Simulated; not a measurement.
**Geometry relaxation, with input and output: TaN (part 1 of 3)**

- system: TaN (slab, 24 atoms in the cell)
- method: DFT PBE, scalar-relativistic, plane waves, PAW, no spin polarisation

The structure derives from an entry of the Crystallography Open Database. The input holds or restrains some coordinates. It belongs to a series of runs on one base structure; here: clean slab, lower planes held. Figures and captions count atoms from 1; the log counts them from 0 in places.

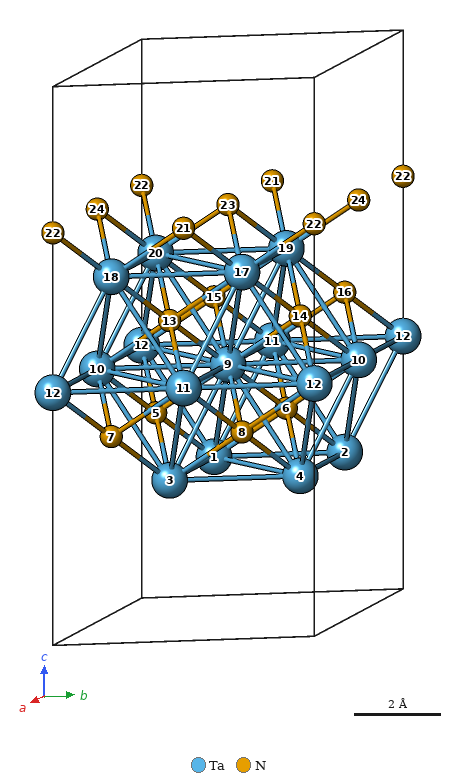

The input geometry (ball-and-stick view of the cell of the calculation, with the vacuum cut short, seen slightly off an axis; atoms are numbered from 1 in the order of the input). An atom can appear more than once, as a periodic image. Near neighbours in the periodic cell (some may lie outside the picture): Ta has 3 N at 2.21 Å and 9 Ta at 3.12 Å; N has 6 Ta at 2.21 Å; Ta has 6 N at 2.21 Å and 12 Ta at 3.12 Å; Ta has 6 N at 2.21 Å and 9 Ta at 3.12 Å; N has 3 Ta at 2.21 Å.

**Summary**

- outcome: converged under the restraints of the input
- electrons treated: 216
- free energy: −123807.3747 eV
- work function, top face: 5.53 eV
- work function, bottom face: 5.00 eV
- Fermi energy: 3.741 eV
- gap on the k-point mesh: none (metallic)
- final volume: 756.22 Å³
- work function (upper face): 5.53 eV
- largest force (length of the vector) at the end, held atoms and coordinates included: 0.705 eV/Å
- hardware: 4 threads of Arm Neoverse V1, 24 GiB of memory available, shared host
- wall time: 68 s (CPU time 3.6 min)
- peak memory: 1.7 GiB

**Remarks**

Spin–orbit coupling is left out, which matters for Ta.

**Input**
```yaml
crystal:
  lattice:
    - [6.246962505, 0.0, 0.0]
    - [-3.1234812525, 5.4100282258, 0.0]
    - [0.0, 0.0, 22.3757794081]
  atoms:
    - { symbol: Ta, position: [0.1666666667, 0.3333333333, 0.3575294453] }
    - { symbol: Ta, position: [0.1666666667, 0.8333333333, 0.3575294453] }
    - { symbol: Ta, position: [0.6666666667, 0.3333333333, 0.3575294453] }
    - { symbol: Ta, position: [0.6666666667, 0.8333333333, 0.3575294453] }
    - { symbol: "N", position: [0.3333333333, 0.1666666667, 0.4145176672] }
    - { symbol: "N", position: [0.3333333333, 0.6666666667, 0.4145176672] }
    - { symbol: "N", position: [0.8333333333, 0.1666666667, 0.4145176672] }
    - { symbol: "N", position: [0.8333333333, 0.6666666667, 0.4145176672] }
    - { symbol: Ta, position: [0.5, 0.5, 0.4715058891] }
    - { symbol: Ta, position: [0.5, 0.0, 0.4715058891] }
    - { symbol: Ta, position: [0.0, 0.5, 0.4715058891] }
    - { symbol: Ta, position: [0.0, 0.0, 0.4715058891] }
    - { symbol: "N", position: [0.6666666667, 0.3333333333, 0.5284941109] }
    - { symbol: "N", position: [0.6666666667, 0.8333333333, 0.5284941109] }
    - { symbol: "N", position: [0.1666666667, 0.3333333333, 0.5284941109] }
    - { symbol: "N", position: [0.1666666667, 0.8333333333, 0.5284941109] }
    - { symbol: Ta, position: [0.8333333333, 0.6666666667, 0.5854823328] }
    - { symbol: Ta, position: [0.8333333333, 0.1666666667, 0.5854823328] }
    - { symbol: Ta, position: [0.3333333333, 0.6666666667, 0.5854823328] }
    - { symbol: Ta, position: [0.3333333333, 0.1666666667, 0.5854823328] }
    - { symbol: "N", position: [0.0, 0.5, 0.6424705547] }
    - { symbol: "N", position: [0.0, 0.0, 0.6424705547] }
    - { symbol: "N", position: [0.5, 0.5, 0.6424705547] }
    - { symbol: "N", position: [0.5, 0.0, 0.6424705547] }
basis:
  ecutwfc: 420
kpoints:
  mp_grid: { grid: [4, 4, 1] }
hamiltonian:
  xc: pbe
scf:
  occupations: { method: gaussian, width: 0.1 }
output:
  forces: true
  eigenvalues: true
relax:
  adjacent_minimum: "off"
  f_tol: 0.03
  max_steps: 70
  constraints: [{ sites: [0, 1, 2, 3, 4, 5, 6, 7, 8, 9, 10, 11] }]
efield:
  axis: 3
  dipole_correction: true
  ramp_width: 0.04
```

Run as:
```bash
dft run input.yaml --threads 4 --pin off --max-ram 10240MiB --backend cpu --events-out ev --progress --plain --runs-dir out
```

**Output**
```
Engine: dft, aarch64-unknown-linux-gnu
Pseudopotentials: kind: paw
Pseudopotential: Ta, paw, valence charge 13, recommended cutoff 420 eV (normal), Ta.paw
Pseudopotential: N, paw, valence charge 5, recommended cutoff 420 eV (normal), N.paw
Functional definition: PBE
  parameter kappa = 0.804
  parameter beta = 0.06672455060314922
  exchange = pbe_x(kappa = kappa, mu = beta*pi^2/3)
  correlation = pbe_c(beta = beta)
Crystal: 24 atoms, lattice volume = 756.217 Å³
Basis set: ecut = 420 eV, 14799 PW (Γ), exchange–correlation on 90×90×300 points (8 copies of the dense FFT grid, shifted against one another)
Bands: 132, of which v1, the nominal top of the filled ones, is band 108 counted from 1 (107 counted from 0)
Symmetry: 24 space group operations
Space group: P3m1 (ITA 156), of the structure as read, at distance tolerance 9.1e-5 Å
k-points: 4 of 16 (time reversal used)
Non-local potential: Ta, projectors of the file, l = 0: 3, l = 1: 2, l = 2: 2, l = 3: 1
Non-local potential: N, projectors of the file, l = 0: 2, l = 1: 2, l = 2: 1
PAW form: soft (Blöchl's): semilocal exchange-correlation on the pseudo side does not see the compensation charge
PAW one-centre angular grid: Ta, 590 points (default); XC on 64 Gauss nodes
PAW one-centre angular grid: N, 110 points (default); XC on 64 Gauss nodes
Initial density: superposition of atomic densities (neutral atoms: chi_scale 0, normalization atom), corrected by the library's trained network
Initial wavefunctions: pseudopotential atomic-orbital guess
Functional: x = pbe(κ = 0.804, μ = 0.2195149727645171), c = pbe(β = 0.06672455060314922)
SCF iter   1: F=—  HF=-123803.878963 eV  |F-HF|=—  |Δ(HF+E_count)|=         —  Δρ=9.59e-3  dr2=9.88e0  ethr=1.77e-3  p=-0.164 e·Å  D=-3.93e-2 V/Å  ΔV_dip=0.88 eV  dr2_dipole=5.07e0  V_vac-E_F(+/−)=6.42/5.54 eV  ⟨swp⟩=8.8  Hψ=2579  notcnv=0
efield: sawtooth ramp at fractional position 0.9800 (placed from the atoms, in the widest stretch of the axis that holds none; the zero of the levels goes with the place), width 0.0400; the density the first Hamiltonian is built on has a dipole p = -0.164 e·Å; the dipole correction subtracts the counter field D = -3.93e-2 V/Å, which shifts the + side's vacuum level by +0.88 eV against the − side's; the planar-averaged density in the ramp window peaks in size at 2.9e-5 e/Å³
preconditioner: auto → LDOS  [metal: Δε(μ)=0.005 eV  Ē_g=8.329 eV  σ=0.100 eV  W_gap=0.03  n_scr=134 (ndim 8)  ℏωp=14.8 eV  f_vac=0.565  D(μ)=15.65/eV (n_scr^D=78)  β→1.0]
SCF iter   2: F=—  HF=-123803.493683 eV  |F-HF|=—  |Δ(HF+E_count)|=   3.85e-1  Δρ=5.51e-3  dr2=5.14e-1  ethr=1.77e-3  p=-0.486 e·Å  D=-1.16e-1 V/Å  ΔV_dip=2.60 eV  dr2_dipole=2.63e-4  V_vac-E_F(+/−)=7.66/5.06 eV  ⟨swp⟩=2.0  Hψ=730  notcnv=0  defer=60
SCF iter   3: F=—  HF=-123803.436302 eV  |F-HF|=—  |Δ(HF+E_count)|=   5.74e-2  Δρ=1.44e-3  dr2=6.57e-2  ethr=2.38e-4  p=-0.439 e·Å  D=-1.05e-1 V/Å  ΔV_dip=2.35 eV  dr2_dipole=3.23e-2  V_vac-E_F(+/−)=7.42/5.07 eV  ⟨swp⟩=2.8  Hψ=922  notcnv=0  defer=61
SCF iter   4: F=—  HF=-123803.433755 eV  |F-HF|=—  |Δ(HF+E_count)|=   2.55e-3  Δρ=4.42e-4  dr2=1.37e-2  ethr=3.04e-5  p=-0.451 e·Å  D=-1.08e-1 V/Å  ΔV_dip=2.41 eV  dr2_dipole=7.06e-3  V_vac-E_F(+/−)=7.45/5.04 eV  ⟨swp⟩=1.5  Hψ=550  notcnv=0  defer=61
SCF iter   5: F=—  HF=-123803.433183 eV  |F-HF|=—  |Δ(HF+E_count)|=   5.72e-4  Δρ=9.20e-5  dr2=6.90e-4  ethr=6.32e-6  p=-0.457 e·Å  D=-1.09e-1 V/Å  ΔV_dip=2.45 eV  dr2_dipole=3.69e-4  V_vac-E_F(+/−)=7.47/5.02 eV  ⟨swp⟩=1.8  Hψ=562  notcnv=0  defer=58
SCF iter   6: F=—  HF=-123803.433265 eV  |F-HF|=—  |Δ(HF+E_count)|=   8.24e-5  Δρ=4.14e-5  dr2=4.87e-5  ethr=3.19e-7  p=-0.460 e·Å  D=-1.10e-1 V/Å  ΔV_dip=2.46 eV  dr2_dipole=2.00e-7  V_vac-E_F(+/−)=7.48/5.01 eV  ⟨swp⟩=3.0  Hψ=847  notcnv=0  defer=58
SCF iter   7: F=-123803.433263 eV  HF=-123803.433267 eV  |F-HF|=4.17e-6  |Δ(HF+E_count)|=   2.21e-6  Δρ=1.45e-5  dr2=3.91e-6  ethr=1.04e-8  p=-0.459 e·Å  D=-1.10e-1 V/Å  ΔV_dip=2.46 eV  dr2_dipole=1.41e-6  V_vac-E_F(+/−)=7.47/5.02 eV  ⟨swp⟩=17.0  Hψ=2974  notcnv=0
SCF 1 converged in 7 iterations: F = -123803.433263 eV  dr2 = 3.91e-6
  greatest PAW one-centre occupation: 0.999 electrons in one spin orbital (limit 2), on the Ta atom at site 11 (counted from 0), in its partial waves of l = 0
relax step   1: F+E_penalty+E_count = -123803.43326316 eV  Δ(F+E_penalty+E_count) = +0.000e0 eV  max|allowed force component| = 5.435e0 eV/Å  Δτ_max = 0.0000 Å  (7 SCF iters, dr2 threshold 2.25e-5 eV, accepted)
Initial density: handed on by an earlier stage of this run
Initial wavefunctions: those handed on with the density
SCF iter   1: F=—  HF=-123808.305285 eV  |F-HF|=—  |Δ(HF+E_count)|=         —  Δρ=1.82e-2  dr2=8.70e0  ethr=3.10e-3  p=-0.459 e·Å  D=-1.10e-1 V/Å  ΔV_dip=2.46 eV  dr2_dipole=3.45e0  V_vac-E_F(+/−)=7.34/4.88 eV  ⟨swp⟩=6.5  Hψ=1492  notcnv=0  defer=45
efield: sawtooth ramp at fractional position 0.9800 (handed on by an earlier solve), width 0.0400; the density the first Hamiltonian is built on has a dipole p = -0.459 e·Å; the dipole correction subtracts the counter field D = -1.10e-1 V/Å, which shifts the + side's vacuum level by +2.46 eV against the − side's; the planar-averaged density in the ramp window peaks in size at 1.7e-6 e/Å³
preconditioner: auto → LDOS  [metal: Δε(μ)=0.045 eV  Ē_g=8.520 eV  σ=0.100 eV  W_gap=0.25  n_scr=134 (ndim 8)  ℏωp=14.8 eV  f_vac=0.568  D(μ)=27.28/eV (n_scr^D=228)  β→1.0]
SCF iter   2: F=—  HF=-123807.374975 eV  |F-HF|=—  |Δ(HF+E_count)|=   9.30e-1  Δρ=8.40e-3  dr2=2.40e0  ethr=3.10e-3  p=-0.171 e·Å  D=-4.08e-2 V/Å  ΔV_dip=0.91 eV  dr2_dipole=8.10e-1  V_vac-E_F(+/−)=5.94/5.03 eV  ⟨swp⟩=2.2  Hψ=854  notcnv=0  defer=59
SCF iter   3: F=—  HF=-123807.329734 eV  |F-HF|=—  |Δ(HF+E_count)|=   4.52e-2  Δρ=2.79e-3  dr2=8.17e-1  ethr=1.11e-3  p=-0.170 e·Å  D=-4.08e-2 V/Å  ΔV_dip=0.91 eV  dr2_dipole=3.51e-1  V_vac-E_F(+/−)=5.95/5.04 eV  ⟨swp⟩=2.0  Hψ=710  notcnv=0  defer=61
SCF iter   4: F=—  HF=-123807.299481 eV  |F-HF|=—  |Δ(HF+E_count)|=   3.03e-2  Δρ=1.13e-3  dr2=1.13e-2  ethr=3.78e-4  p=-0.105 e·Å  D=-2.50e-2 V/Å  ΔV_dip=0.56 eV  dr2_dipole=4.55e-4  V_vac-E_F(+/−)=5.63/5.07 eV  ⟨swp⟩=2.2  Hψ=601  notcnv=0  defer=61
SCF iter   5: F=—  HF=-123807.299465 eV  |F-HF|=—  |Δ(HF+E_count)|=   1.58e-5  Δρ=4.08e-4  dr2=5.27e-3  ethr=5.23e-6  p=-0.127 e·Å  D=-3.05e-2 V/Å  ΔV_dip=0.68 eV  dr2_dipole=1.48e-3  V_vac-E_F(+/−)=5.72/5.04 eV  ⟨swp⟩=3.8  Hψ=883  notcnv=0  defer=57
SCF iter   6: F=—  HF=-123807.299322 eV  |F-HF|=—  |Δ(HF+E_count)|=   1.43e-4  Δρ=1.16e-4  dr2=5.83e-4  ethr=2.44e-6  p=-0.131 e·Å  D=-3.12e-2 V/Å  ΔV_dip=0.70 eV  dr2_dipole=1.38e-4  V_vac-E_F(+/−)=5.73/5.03 eV  ⟨swp⟩=2.0  Hψ=584  notcnv=0  defer=57
SCF iter   7: F=-123807.299316 eV  HF=-123807.299323 eV  |F-HF|=6.93e-6  |Δ(HF+E_count)|=   1.09e-6  Δρ=2.74e-5  dr2=1.07e-5  ethr=4.63e-8  p=-0.132 e·Å  D=-3.16e-2 V/Å  ΔV_dip=0.71 eV  dr2_dipole=1.98e-6  V_vac-E_F(+/−)=5.73/5.02 eV  ⟨swp⟩=16.0  Hψ=3344  notcnv=0
SCF 2 converged in 7 iterations: F = -123807.299316 eV  dr2 = 1.07e-5
  greatest PAW one-centre occupation: 0.999 electrons in one spin orbital (limit 2), on the Ta atom at site 19 (counted from 0), in its partial waves of l = 0
relax step   2: F+E_penalty+E_count = -123807.29931588 eV  Δ(F+E_penalty+E_count) = -3.866e0 eV  max|allowed force component| = 6.157e-1 eV/Å  Δτ_max = 0.1948 Å  (7 SCF iters, dr2 threshold 1.00e-4 eV, accepted)
iter 1 solved again at ethr=1.58e-4 eV; its pass at ethr=3.10e-3 eV (dr2=3.41e-1 eV) is discarded
SCF iter   1: F=—  HF=-123807.436298 eV  |F-HF|=—  |Δ(HF+E_count)|=         —  Δρ=4.89e-3  dr2=3.62e-1  ethr=1.58e-4  p=-0.132 e·Å  D=-3.16e-2 V/Å  ΔV_dip=0.71 eV  dr2_dipole=1.85e-2  V_vac-E_F(+/−)=5.75/5.04 eV  ⟨swp⟩=2.0  Hψ=1619  notcnv=0  defer=55
efield: sawtooth ramp at fractional position 0.9800 (handed on by an earlier solve), width 0.0400; the density the first Hamiltonian is built on has a dipole p = -0.132 e·Å; the dipole correction subtracts the counter field D = -3.16e-2 V/Å, which shifts the + side's vacuum level by +0.71 eV against the − side's; the planar-averaged density in the ramp window peaks in size at 2.0e-6 e/Å³
preconditioner: auto → LDOS  [metal: Δε(μ)=0.044 eV  Ē_g=8.552 eV  σ=0.100 eV  W_gap=0.24  n_scr=134 (ndim 8)  ℏωp=14.8 eV  f_vac=0.573  D(μ)=29.33/eV (n_scr^D=252)  β→1.0]
SCF iter   2: F=—  HF=-123807.376677 eV  |F-HF|=—  |Δ(HF+E_count)|=   5.96e-2  Δρ=2.82e-3  dr2=5.13e-2  ethr=1.58e-4  p=-0.107 e·Å  D=-2.56e-2 V/Å  ΔV_dip=0.57 eV  dr2_dipole=9.54e-4  V_vac-E_F(+/−)=5.58/5.00 eV  ⟨swp⟩=2.5  Hψ=718  notcnv=0  defer=55
SCF iter   3: F=—  HF=-123807.365433 eV  |F-HF|=—  |Δ(HF+E_count)|=   1.12e-2  Δρ=6.30e-4  dr2=1.68e-2  ethr=2.38e-5  p=-0.109 e·Å  D=-2.61e-2 V/Å  ΔV_dip=0.58 eV  dr2_dipole=1.46e-3  V_vac-E_F(+/−)=5.59/5.01 eV  ⟨swp⟩=3.0  Hψ=916  notcnv=0  defer=55
SCF iter   4: F=—  HF=-123807.364140 eV  |F-HF|=—  |Δ(HF+E_count)|=   1.29e-3  Δρ=3.02e-4  dr2=4.59e-3  ethr=7.77e-6  p=-0.104 e·Å  D=-2.49e-2 V/Å  ΔV_dip=0.56 eV  dr2_dipole=3.71e-4  V_vac-E_F(+/−)=5.56/5.00 eV  ⟨swp⟩=1.2  Hψ=540  notcnv=0  defer=55
SCF iter   5: F=—  HF=-123807.363975 eV  |F-HF|=—  |Δ(HF+E_count)|=   1.66e-4  Δρ=5.88e-5  dr2=1.11e-4  ethr=2.13e-6  p=-0.101 e·Å  D=-2.41e-2 V/Å  ΔV_dip=0.54 eV  dr2_dipole=3.20e-5  V_vac-E_F(+/−)=5.54/5.00 eV  ⟨swp⟩=2.0  Hψ=644  notcnv=0  defer=55
SCF iter   6: F=—  HF=-123807.363996 eV  |F-HF|=—  |Δ(HF+E_count)|=   2.17e-5  Δρ=2.45e-5  dr2=2.37e-5  ethr=1.10e-8  p=-0.101 e·Å  D=-2.42e-2 V/Å  ΔV_dip=0.54 eV  dr2_dipole=8.97e-6  V_vac-E_F(+/−)=5.54/5.00 eV  ⟨swp⟩=14.2  Hψ=3253  notcnv=0
SCF iter   7: F=-123807.363994 eV  HF=-123807.363997 eV  |F-HF|=2.98e-6  |Δ(HF+E_count)|=   4.19e-7  Δρ=1.29e-5  dr2=3.68e-6  ethr=1.10e-8  p=-0.101 e·Å  D=-2.42e-2 V/Å  ΔV_dip=0.54 eV  dr2_dipole=1.22e-6  V_vac-E_F(+/−)=5.54/5.00 eV  ⟨swp⟩=5.2  Hψ=1912  notcnv=0
SCF 3 converged in 7 iterations: F = -123807.363994 eV  dr2 = 3.68e-6
relax step   3: F+E_penalty+E_count = -123807.36399374 eV  Δ(F+E_penalty+E_count) = -6.468e-2 eV  max|allowed force component| = 1.283e-1 eV/Å  Δτ_max = 0.0804 Å  (7 SCF iters, dr2 threshold 2.37e-5 eV, accepted)
```
